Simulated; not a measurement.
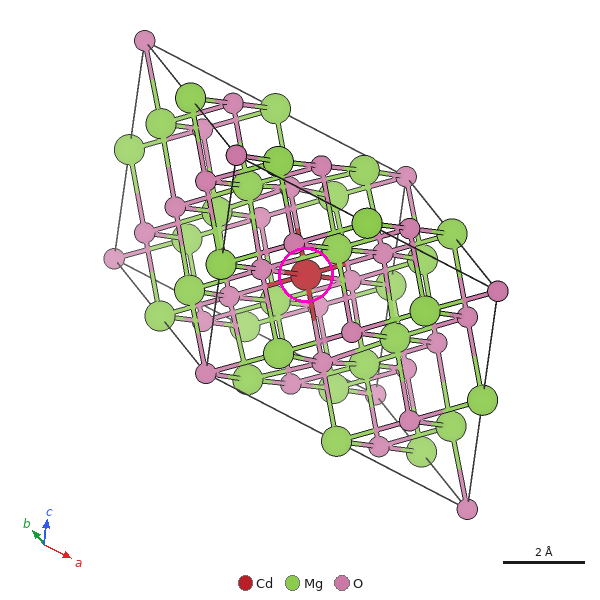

View from a general direction, drawn as a ball-and-stick model. The supercell is outlined; an atom on or near a face, edge or corner is repeated at each equivalent position. The host is MgO, in a cell of 32 sites, and the cell is neutral. A ring marks the defect's site.

Question: Spot the defect.

Answer: Cadmium on a magnesium site (a substitutional impurity). It is bonded to six O in an octahedral arrangement at about 2.2 Å.

The atoms were relaxed in the host's cell with DFT PBE, scalar-relativistic, plane waves, PAW.

Time and hardware: the PBE relaxation behind this (32 atoms in its input) took 62 s on 4 threads of Intel Xeon at 2.5 GHz (Skylake/Cascade Lake), with a peak memory of 1.2 GiB. The machine was shared, and the program was a development build.
